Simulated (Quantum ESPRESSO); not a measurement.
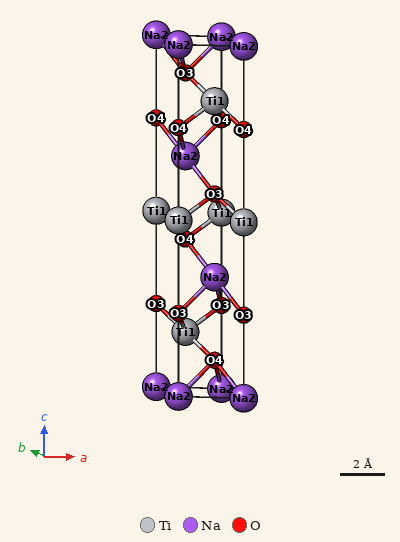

Figure 1. The structure as given in the input (ball-and-stick view of the cell 3 times as large as that of the calculation, set on its symmetry axes, seen slightly off an axis; atoms are numbered from 1 in the order of the input). An atom can appear more than once, as a periodic image.

# Run report: NaTiO$_{2}$, projected density-of-states run (part 1 of 3)

The run: projected density-of-states run of NaTiO$_{2}$ (4 atoms in the cell). Method and program: Kohn-Sham DFT of a periodic cell, PBEsol, DFT+U, GBRV 1.5 PBEsol, no spin polarisation (Quantum ESPRESSO 7.5).

The structure derives from a Materials Project entry.

## The program's output
```
This program is part of the open-source Quantum ESPRESSO suite
     for quantum simulation of materials; please cite
         "P. Giannozzi et al., J. Phys.:Condens. Matter 21 395502 (2009);
         "P. Giannozzi et al., J. Phys.:Condens. Matter 29 465901 (2017);
         "P. Giannozzi et al., J. Chem. Phys. 152 154105 (2020);
          URL
     in publications or presentations arising from this work. More details at

     Message from routine setup:
     using ibrav=0 with symmetry is DISCOURAGED, use correct ibrav instead

     K-points division:     npool     =       2
     Subspace diagonalization in iterative solution of the eigenvalue problem:
     a serial algorithm will be used

     G-vector sticks info
     --------------------
     sticks:   dense  smooth     PW     G-vecs:    dense   smooth      PW
     Sum        1691     841    287                33025    11647    2317

     Using Slab Decomposition

     bravais-lattice index     =            0
     lattice parameter (alat)  =       8.0000  a.u.
     unit-cell volume          =     286.4806 (a.u.)^3
     number of atoms/cell      =            4
     number of atomic types    =            3
     number of electrons       =        33.00
     number of Kohn-Sham states=           27
     kinetic-energy cutoff     =      45.0000  Ry
     charge density cutoff     =     360.0000  Ry
     scf convergence threshold =      8.0E-10
     mixing beta               =       0.3000
     number of iterations used =            8  plain     mixing
     Exchange-correlation= SLA  PW   PSX  PSC
                           (   1   4  10   8   0   0   0)
     Hubbard projectors: ortho-atomic
     Hubbard parameters of DFT+U (Dudarev formulation) in eV:
     U(Ti-3d) =  4.0000

     Internal variables: lda_plus_u =T, lda_plus_u_kind = 0

     Internal variables: orbital_resolved =F, hub_pot_fix =F, apply_U = F

     celldm(1)=   8.000000  celldm(2)=   0.000000  celldm(3)=   0.000000
     celldm(4)=   0.000000  celldm(5)=   0.000000  celldm(6)=   0.000000

     crystal axes: (cart. coord. in units of alat)
               a(1) = (   0.355881   0.205468   1.275340 )
               a(2) = (  -0.355881   0.205468   1.275340 )
               a(3) = (   0.000000  -0.410936   1.275340 )

     reciprocal axes: (cart. coord. in units 2 pi/alat)
               b(1) = (  1.404965  0.811157  0.261368 )
               b(2) = ( -1.404965  0.811157  0.261368 )
               b(3) = (  0.000000 -1.622314  0.261368 )

     PseudoPot. # 1 for Ti read from file:
     ti_pbesol_v1.4.uspp.F.UPF
     Pseudo is Ultrasoft + core correction, Zval = 12.0
     Generated by new atomic code, or converted to UPF format
     Using radial grid of  851 points,  6 beta functions with:
                l(1) =   0
                l(2) =   0
                l(3) =   1
                l(4) =   1
                l(5) =   2
                l(6) =   2
     Q(r) pseudized with  6 coefficients,  rinner =    1.000   1.000   1.000
                                                       1.000   1.000

     PseudoPot. # 2 for Na read from file:
     na_pbesol_v1.5.uspp.F.UPF
     Pseudo is Ultrasoft, Zval =  9.0
     Generated by new atomic code, or converted to UPF format
     Using radial grid of  819 points,  5 beta functions with:
                l(1) =   0
                l(2) =   0
                l(3) =   1
                l(4) =   1
                l(5) =   2
     Q(r) pseudized with  8 coefficients,  rinner =    1.250   1.250   1.250
                                                       1.250   1.250

     PseudoPot. # 3 for O  read from file:
     o_pbesol_v1.2.uspp.F.UPF
     Pseudo is Ultrasoft + core correction, Zval =  6.0
     Generated by new atomic code, or converted to UPF format
     Using radial grid of  737 points,  5 beta functions with:
                l(1) =   0
                l(2) =   0
                l(3) =   1
                l(4) =   1
                l(5) =   2
     Q(r) pseudized with  8 coefficients,  rinner =    0.900   0.900   0.900
                                                       0.900   0.900

     atomic species   valence    mass     pseudopotential
     Ti               12.00    47.86700     Ti( 1.00)
     Na                9.00    22.98980     Na( 1.00)
     O                 6.00    15.99900     O ( 1.00)

     12 Sym. Ops., with inversion, found

   Cartesian axes

     site n.     atom                  positions (alat units)
         1        Ti     tau(   1) = (   0.0000000   0.0000000   1.9130095  )
         2        Na     tau(   2) = (   0.0000000   0.0000000   0.0000000  )
         3        O      tau(   3) = (  -0.0000000  -0.0000000   0.9036919  )
         4        O      tau(   4) = (  -0.0000000   0.0000000   2.9223271  )

     number of k points=    65  Fermi-Dirac smearing, width (Ry)=  0.0037
                       cart. coord. in units 2pi/alat
        k(    1) = (   0.0000000   0.0000000   0.0000000), wk =   0.0039062
        k(    2) = (   0.0000000  -0.2027893   0.0326710), wk =   0.0234375
        k(    3) = (   0.0000000  -0.4055786   0.0653421), wk =   0.0234375
        k(    4) = (   0.0000000  -0.6083679   0.0980131), wk =   0.0234375
        k(    5) = (   0.0000000   0.8111571  -0.1306841), wk =   0.0117188
        k(    6) = (  -0.1756207  -0.1013946   0.0653421), wk =   0.0234375
        k(    7) = (  -0.1756207  -0.3041839   0.0980131), wk =   0.0468750
        k(    8) = (  -0.1756207  -0.5069732   0.1306841), wk =   0.0468750
        k(    9) = (  -0.1756207   0.9125518  -0.0980131), wk =   0.0468750
        k(   10) = (  -0.1756207   0.7097625  -0.0653421), wk =   0.0468750
        k(   11) = (  -0.1756207   0.5069732  -0.0326710), wk =   0.0468750
        k(   12) = (  -0.1756207   0.3041839   0.0000000), wk =   0.0234375
        k(   13) = (  -0.3512413  -0.2027893   0.1306841), wk =   0.0234375
        k(   14) = (  -0.3512413  -0.4055786   0.1633552), wk =   0.0468750
        k(   15) = (  -0.3512413   1.0139464  -0.0653421), wk =   0.0468750
        k(   16) = (  -0.3512413   0.8111571  -0.0326710), wk =   0.0468750
        k(   17) = (  -0.3512413   0.6083679   0.0000000), wk =   0.0234375
        k(   18) = (  -0.5268620  -0.3041839   0.1960262), wk =   0.0234375
        k(   19) = (  -0.5268620   1.1153411  -0.0326710), wk =   0.0468750
        k(   20) = (  -0.5268620   0.9125518   0.0000000), wk =   0.0234375
        k(   21) = (   0.7024827   0.4055786  -0.2613683), wk =   0.0117188
        k(   22) = (   0.0000000   0.0000000   0.0980131), wk =   0.0078125
        k(   23) = (   0.0000000  -0.2027893   0.1306841), wk =   0.0234375
        k(   24) = (   0.0000000  -0.4055786   0.1633552), wk =   0.0234375
        k(   25) = (   0.0000000   1.0139464  -0.0653421), wk =   0.0234375
        k(   26) = (   0.0000000   0.8111571  -0.0326710), wk =   0.0234375
        k(   27) = (   0.0000000   0.6083679   0.0000000), wk =   0.0234375
        k(   28) = (   0.0000000   0.4055786   0.0326710), wk =   0.0234375
        k(   29) = (  -0.1756207  -0.1013946   0.1633552), wk =   0.0234375
        k(   30) = (  -0.1756207  -0.3041839   0.1960262), wk =   0.0468750
        k(   31) = (  -0.1756207   1.1153411  -0.0326710), wk =   0.0468750
        k(   32) = (  -0.1756207   0.9125518   0.0000000), wk =   0.0468750
        k(   33) = (  -0.1756207   0.7097625   0.0326710), wk =   0.0468750
        k(   34) = (  -0.1756207   0.5069732   0.0653421), wk =   0.0468750
        k(   35) = (  -0.3512413  -0.2027893   0.2286972), wk =   0.0234375
        k(   36) = (  -0.3512413   1.2167357   0.0000000), wk =   0.0468750
        k(   37) = (  -0.3512413   1.0139464   0.0326710), wk =   0.0468750
        k(   38) = (  -0.3512413   0.8111571   0.0653421), wk =   0.0468750
        k(   39) = (  -0.3512413   0.6083679   0.0980131), wk =   0.0468750
        k(   40) = (   0.8781034   0.5069732  -0.2286972), wk =   0.0234375
        k(   41) = (   0.8781034   0.3041839  -0.1960262), wk =   0.0468750
        k(   42) = (   0.8781034   0.1013946  -0.1633552), wk =   0.0468750
        k(   43) = (   0.8781034  -0.1013946  -0.1306841), wk =   0.0234375
        k(   44) = (   0.7024827   0.4055786  -0.1633552), wk =   0.0234375
        k(   45) = (   0.7024827   0.2027893  -0.1306841), wk =   0.0468750
        k(   46) = (   0.5268620   0.3041839  -0.0980131), wk =   0.0234375
        k(   47) = (   0.0000000   0.0000000   0.1960262), wk =   0.0078125
        k(   48) = (   0.0000000  -0.2027893   0.2286972), wk =   0.0234375
        k(   49) = (   0.0000000   1.2167357   0.0000000), wk =   0.0234375
        k(   50) = (   0.0000000   1.0139464   0.0326710), wk =   0.0234375
        k(   51) = (   0.0000000   0.8111571   0.0653421), wk =   0.0234375
        k(   52) = (  -0.1756207  -0.1013946   0.2613683), wk =   0.0234375
        k(   53) = (  -0.1756207   1.3181304   0.0326710), wk =   0.0468750
        k(   54) = (  -0.1756207   1.1153411   0.0653421), wk =   0.0468750
        k(   55) = (  -0.1756207   0.9125518   0.0980131), wk =   0.0468750
        k(   56) = (   1.0537240   0.6083679  -0.1960262), wk =   0.0234375
        k(   57) = (   1.0537240   0.4055786  -0.1633552), wk =   0.0468750
        k(   58) = (   1.0537240   0.2027893  -0.1306841), wk =   0.0234375
        k(   59) = (   0.8781034   0.5069732  -0.1306841), wk =   0.0234375
        k(   60) = (   0.0000000  -0.0000000   0.2940393), wk =   0.0078125
        k(   61) = (   0.0000000   1.4195250   0.0653421), wk =   0.0234375
        k(   62) = (   0.0000000   1.2167357   0.0980131), wk =   0.0234375
        k(   63) = (   1.2293447   0.7097625  -0.1633552), wk =   0.0234375
        k(   64) = (   1.2293447   0.5069732  -0.1306841), wk =   0.0234375
        k(   65) = (   0.0000000   0.0000000  -0.3920524), wk =   0.0039062

     Dense  grid:    33025 G-vectors     FFT dimensions: (  72,  72,  72)

     Smooth grid:    11647 G-vectors     FFT dimensions: (  45,  45,  45)

     Check: negative core charge=   -0.000010

     Initial potential from superposition of free atoms

     starting charge      31.9935, renormalised to      33.0000

     negative rho (up, down):  9.947E-04 0.000E+00

     STARTING HUBBARD OCCUPATIONS:

     =================== HUBBARD OCCUPATIONS ===================
     ------------------------ ATOM    1 ------------------------
     Tr[ns(  1)] =   1.00000
     eigenvalues:
       0.100  0.100  0.100  0.100  0.100
     eigenvectors (columns):
       1.000  0.000  0.000  0.000  0.000
       0.000  1.000  0.000  0.000  0.000
       0.000  0.000  1.000  0.000  0.000
       0.000  0.000  0.000  1.000  0.000
       0.000  0.000  0.000  0.000  1.000
     occupation matrix ns (before diag.):
       0.100  0.000  0.000  0.000  0.000
       0.000  0.100  0.000  0.000  0.000
       0.000  0.000  0.100  0.000  0.000
       0.000  0.000  0.000  0.100  0.000
       0.000  0.000  0.000  0.000  0.100

     Number of occupied Hubbard levels =    1.0000

     Atomic wfc used for Hubbard projectors are orthogonalized

     Starting wfcs are   23 randomized atomic wfcs +    4 random wfcs

     Self-consistent Calculation

     iteration #  1     ecut=    45.00 Ry     beta= 0.30
     Davidson diagonalization with overlap
     ethr =  1.00E-02,  avg # of iterations =  5.5

     =================== HUBBARD OCCUPATIONS ===================
     ------------------------ ATOM    1 ------------------------
     Tr[ns(  1)] =   1.89718
     eigenvalues:
       0.163  0.163  0.172  0.225  0.225
     eigenvectors (columns):
      -0.000  0.000 -1.000 -0.000  0.000
       0.205  0.734  0.000 -0.459 -0.457
       0.734 -0.205 -0.000 -0.457  0.459
      -0.624  0.174  0.000 -0.537  0.540
      -0.174 -0.624  0.000 -0.540 -0.537
     occupation matrix ns (before diag.):
       0.172  0.000  0.000  0.000  0.000
       0.000  0.189  0.000 -0.000  0.031
       0.000  0.000  0.189  0.031  0.000
       0.000 -0.000  0.031  0.199 -0.000
       0.000  0.031  0.000 -0.000  0.199

     Number of occupied Hubbard levels =    1.8972

     negative rho (up, down):  1.020E-03 0.000E+00

     total energy              =    -278.90784320 Ry
     estimated scf accuracy    <       0.68643143 Ry

     iteration #  2     ecut=    45.00 Ry     beta= 0.30
     Davidson diagonalization with overlap
     ethr =  2.08E-03,  avg # of iterations =  1.8

     negative rho (up, down):  8.980E-04 0.000E+00

     total energy              =    -278.94980445 Ry
     estimated scf accuracy    <       0.12322414 Ry

     iteration #  3     ecut=    45.00 Ry     beta= 0.30
     Davidson diagonalization with overlap
     ethr =  3.73E-04,  avg # of iterations =  3.5

     negative rho (up, down):  8.643E-04 0.000E+00

     total energy              =    -278.95653997 Ry
     estimated scf accuracy    <       0.02422296 Ry

     iteration #  4     ecut=    45.00 Ry     beta= 0.30
     Davidson diagonalization with overlap
     ethr =  7.34E-05,  avg # of iterations =  4.1

     negative rho (up, down):  8.037E-04 0.000E+00

     total energy              =    -278.95766096 Ry
     estimated scf accuracy    <       0.00544690 Ry

     iteration #  5     ecut=    45.00 Ry     beta= 0.30
     Davidson diagonalization with overlap
     ethr =  1.65E-05,  avg # of iterations =  2.9

     negative rho (up, down):  7.781E-04 0.000E+00

     total energy              =    -278.95800824 Ry
     estimated scf accuracy    <       0.00057073 Ry

     iteration #  6     ecut=    45.00 Ry     beta= 0.30
     Davidson diagonalization with overlap
     ethr =  1.73E-06,  avg # of iterations =  5.3

     negative rho (up, down):  7.668E-04 0.000E+00

     total energy              =    -278.95811686 Ry
     estimated scf accuracy    <       0.00012122 Ry

     iteration #  7     ecut=    45.00 Ry     beta= 0.30
     Davidson diagonalization with overlap
     ethr =  3.67E-07,  avg # of iterations =  2.0

     negative rho (up, down):  7.644E-04 0.000E+00

     total energy              =    -278.95813660 Ry
     estimated scf accuracy    <       0.00001858 Ry

     iteration #  8     ecut=    45.00 Ry     beta= 0.30
     Davidson diagonalization with overlap
     ethr =  5.63E-08,  avg # of iterations =  1.0

     negative rho (up, down):  7.628E-04 0.000E+00

     total energy              =    -278.95814448 Ry
     estimated scf accuracy    <       0.00000762 Ry

     iteration #  9     ecut=    45.00 Ry     beta= 0.30
     Davidson diagonalization with overlap
     ethr =  2.31E-08,  avg # of iterations =  2.0

     negative rho (up, down):  7.655E-04 0.000E+00

     total energy              =    -278.95814824 Ry
     estimated scf accuracy    <       0.00000830 Ry

     iteration # 10     ecut=    45.00 Ry     beta= 0.30
     Davidson diagonalization with overlap
     ethr =  2.31E-08,  avg # of iterations =  2.0

     negative rho (up, down):  7.657E-04 0.000E+00

     total energy              =    -278.95815581 Ry
     estimated scf accuracy    <       0.00000043 Ry

     iteration # 11     ecut=    45.00 Ry     beta= 0.30
     Davidson diagonalization with overlap
     ethr =  1.31E-09,  avg # of iterations =  2.0

     negative rho (up, down):  7.658E-04 0.000E+00

     total energy              =    -278.95815612 Ry
     estimated scf accuracy    <       0.00000009 Ry

     iteration # 12     ecut=    45.00 Ry     beta= 0.30
     Davidson diagonalization with overlap
     ethr =  2.82E-10,  avg # of iterations =  2.0

     negative rho (up, down):  7.657E-04 0.000E+00

     total energy              =    -278.95815615 Ry
     estimated scf accuracy    <          6.5E-09 Ry

     iteration # 13     ecut=    45.00 Ry     beta= 0.30
     Davidson diagonalization with overlap
     ethr =  1.98E-11,  avg # of iterations =  1.8

     negative rho (up, down):  7.657E-04 0.000E+00

     End of self-consistent calculation
```

The Quantum ESPRESSO run behind this (4 atoms in its input) took 2.7 min of wall time on 2 MPI ranks of Arm Neoverse V2. The host was shared, so the time is rough.
